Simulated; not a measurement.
# A series of single points on NiSi

System: NiSi (8 atoms in the cell).
Method: DFT PBEsol, scalar-relativistic, plane waves, PAW, no spin polarisation.

The 5 runs differ only in the geometry, by a strain of the cell at fixed fractional positions. Against run 3, the strain is εzz = η. The structure derives from an entry of the Crystallography Open Database.

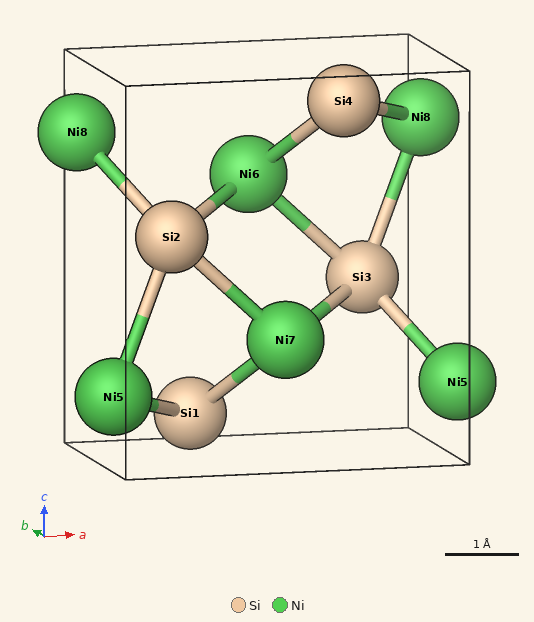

Figure 1. The structure of run 3 (ball-and-stick view of the cell of the calculation, seen slightly off an axis; atoms are numbered from 1 in the order of the input). An atom can appear more than once, as a periodic image.

### Input of run 3
```yaml
crystal:
  lattice:
    - [4.9351934525, 0.0, 0.0]
    - [0.0, 3.2570383932, 0.0]
    - [0.0, 0.0, 5.527830097]
  atoms:
    - { symbol: Si, position: [0.3214276689, 0.75, 0.0865554891] }
    - { symbol: Si, position: [0.1785723311, 0.25, 0.5865554891] }
    - { symbol: Si, position: [0.8214276689, 0.75, 0.4134445109] }
    - { symbol: Si, position: [0.6785723311, 0.25, 0.9134445109] }
    - { symbol: Ni, position: [0.0093007299, 0.25, 0.1873863599] }
    - { symbol: Ni, position: [0.4906992701, 0.75, 0.6873863599] }
    - { symbol: Ni, position: [0.5093007299, 0.25, 0.3126136401] }
    - { symbol: Ni, position: [0.9906992701, 0.75, 0.8126136401] }
basis:
  ecutwfc: 420
kpoints:
  mp_grid: { grid: [8, 12, 8] }
hamiltonian:
  xc: pbesol
scf:
  occupations: { method: gaussian, width: 0.15 }
output:
  forces: true
  stress: true
  eigenvalues: true
```

Command:
```bash
dft run input.yaml --threads 2 --pin off --max-ram 5120MiB --backend cpu --events-out ev --progress --plain --runs-dir out
```

Lattice vectors (Å) and fractional positions of run 3:
```
   4.935193    0.000000    0.000000
   0.000000    3.257038    0.000000
   0.000000    0.000000    5.527830
Si  0.321428  0.750000  0.086555
Si  0.178572  0.250000  0.586555
Si  0.821428  0.750000  0.413445
Si  0.678572  0.250000  0.913445
Ni  0.009301  0.250000  0.187386
Ni  0.490699  0.750000  0.687386
Ni  0.509301  0.250000  0.312614
Ni  0.990699  0.750000  0.812614
```

Run 4 differs from it as follows:
```diff
-    - [0.0, 0.0, 5.527830097]
+    - [0.0, 0.0, 5.6107475485]
```

### Results, with one run withheld

```tsv
run	strain parameter η (%)	free energy per atom, from the lowest run given (meV)	pressure (GPa)
1	−3.0000	37.89	21.89
2	−1.5000	19.32	17.72
3	0.0000	7.23	13.93
4	1.5000	?	?
5	3.0000	0.00	7.32
```

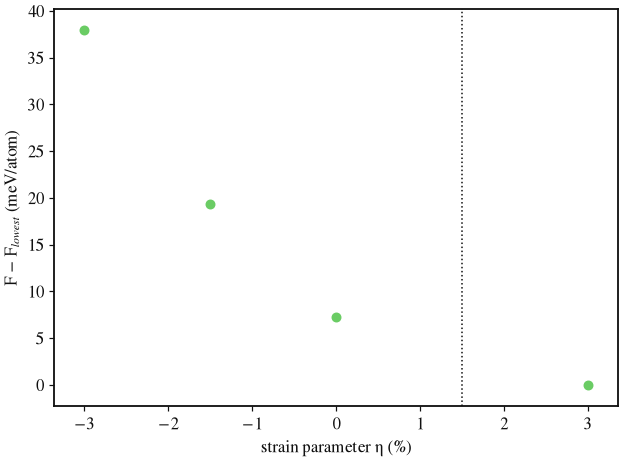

Figure 2. Free energy per atom of the runs given; the dotted line marks run 4.

Fit the runs given and predict run 4.

A quadratic polynomial in the coordinate, fitted to the 4 runs given, misses them by at most 0.18 meV per atom. With x = η + 0.3750, it reads F = 9.6415 − 7.2856 x + 1.3142 x² (meV per atom). At run 4 it gives 0.60 meV per atom, and the run itself gives 0.99. The fit has its minimum at η = 2.3969 %.

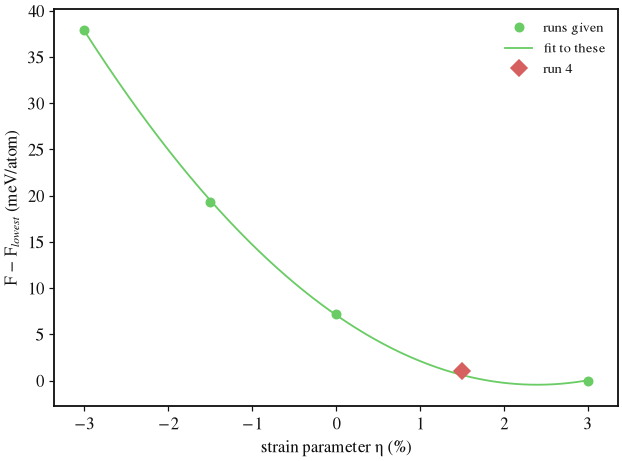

Figure 3. The fit and the withheld run.

### Output, shortened to warnings, some set-up lines, iterations and results (run 4)
```
Basis set: ecut = 420 eV, 1777 PW (Γ), exchange–correlation on 72×48×80 points (8 copies of the dense FFT grid, shifted against one another)
Symmetry: 8 space group operations
k-points: 175 of 768
Initial density: superposition of atomic densities (neutral atoms: chi_scale 0, normalization atom), corrected by the library's trained network
[...]
SCF iter   1: F=—  HF=-25710.403013 eV  |F-HF|=—  |Δ(HF+E_count)|=         —  Δρ=1.59e-2  dr2=1.15e-1  ethr=1.77e-3  ⟨swp⟩=7.2  Hψ=36007  notcnv=0
SCF iter   2: F=—  HF=-25710.383460 eV  |F-HF|=—  |Δ(HF+E_count)|=   1.96e-2  Δρ=4.12e-3  dr2=7.00e-3  ethr=1.31e-4  ⟨swp⟩=2.7  Hψ=18378  notcnv=0  defer=190
SCF iter   3: F=—  HF=-25710.382165 eV  |F-HF|=—  |Δ(HF+E_count)|=   1.29e-3  Δρ=1.24e-3  dr2=7.84e-4  ethr=7.95e-6  ⟨swp⟩=1.3  Hψ=9490  notcnv=0  defer=190
SCF iter   4: F=—  HF=-25710.381939 eV  |F-HF|=—  |Δ(HF+E_count)|=   2.26e-4  Δρ=2.54e-4  dr2=4.84e-5  ethr=8.91e-7  ⟨swp⟩=2.3  Hψ=13473  notcnv=0  defer=190
SCF iter   5: F=—  HF=-25710.381950 eV  |F-HF|=—  |Δ(HF+E_count)|=   1.13e-5  Δρ=5.30e-5  dr2=2.56e-6  ethr=5.51e-8  ⟨swp⟩=2.3  Hψ=13835  notcnv=0  defer=190
SCF iter   6: F=—  HF=-25710.381950 eV  |F-HF|=—  |Δ(HF+E_count)|=   3.55e-7  Δρ=2.21e-5  dr2=3.07e-7  ethr=2.90e-9  ⟨swp⟩=2.0  Hψ=14286  notcnv=0  defer=190
SCF iter   7: F=-25710.381950 eV  HF=-25710.381950 eV  |F-HF|=8.64e-9  |Δ(HF+E_count)|=   7.33e-9  Δρ=4.95e-6  dr2=1.92e-8  ethr=1.14e-10  ⟨swp⟩=9.1  Hψ=38982  notcnv=0
SCF 1 converged in 7 iterations: F = -25710.381950 eV  dr2 = 1.92e-8
SCF converged after 7 iterations
Free energy (F): -25710.381950 eV
Harris-Foulkes:  -25710.381950 eV  (|F-HF|=8.64e-9)
Internal energy: -25710.361615 eV  (E = F + TS)
E sigma→0 (E₀):  -25710.371782 eV
Entropy (-TS):   -0.020335 eV (-2.542 meV/atom)
Fermi energy:    16.026229 eV
--- Per-component energies (eV) ---
  E_band       = -1210.127107
  E_kinetic    = 1325.225558
  E_local      = -17466.077595  (includes V_loc(G=0)·N_el)
  E_nonlocal   = 2640.011634
  E_hartree    = 7517.392720
  E_xc         = -572.620897
  E_vxc        = -645.699794  (∫ρ·V_xc dr)
  E_paw        = -8372.115674  (= ΣΔE_a)
  E_vpaw       = -2098.383839  (= ΣTr[D̂ρ^β])
  E_aug_tail   = 0.001949  (compensation charges beyond the density's cutoff)
  E_ewald      = -10783.094708
  E_core_change = 0.915398  (= ΣΔE_core)
  E_smearing   = -0.020335  (= −TS)
  E_closure    = -0.000000  (closes the sum)
  Σ components = -25710.381950   (vs F -25710.381950, Δ=0.00e0)
--- Forces (eV/Å), atoms counted from 1 ---
  atom   1  Si     0.03890210     0.00000000    -0.22809228
  atom   2  Si    -0.03890210    -0.00000000    -0.22809228
  atom   3  Si     0.03890210     0.00000000     0.22809228
  atom   4  Si    -0.03890210    -0.00000000     0.22809228
  atom   5  Ni    -0.01136434     0.00000000     0.00978366
  atom   6  Ni     0.01136434     0.00000000     0.00978366
  atom   7  Ni    -0.01136434    -0.00000000    -0.00978366
  atom   8  Ni     0.01136434    -0.00000000    -0.00978366
  max |Σ_I F_I| component: 1.39e-17 eV/Å
--- Stress (GPa, compression-positive) ---
       14.908361       0.000000      -0.000000
        0.000000      13.108038      -0.000000
       -0.000000      -0.000000       3.382913
  P = ⅓ Tr σ = 10.4664 GPa (104.664 kbar)
```

Notes: The run has no spin polarisation, so a magnetic state may lie lower.

Run times: 5 timed runs behind this (PBEsol single point; inputs of 8 atoms) took 17 to 23 s of wall time each (median 19 s), on 2 threads of Intel Xeon Platinum 8375C (Ice Lake). The hosts were shared with other jobs. The program was a development build.
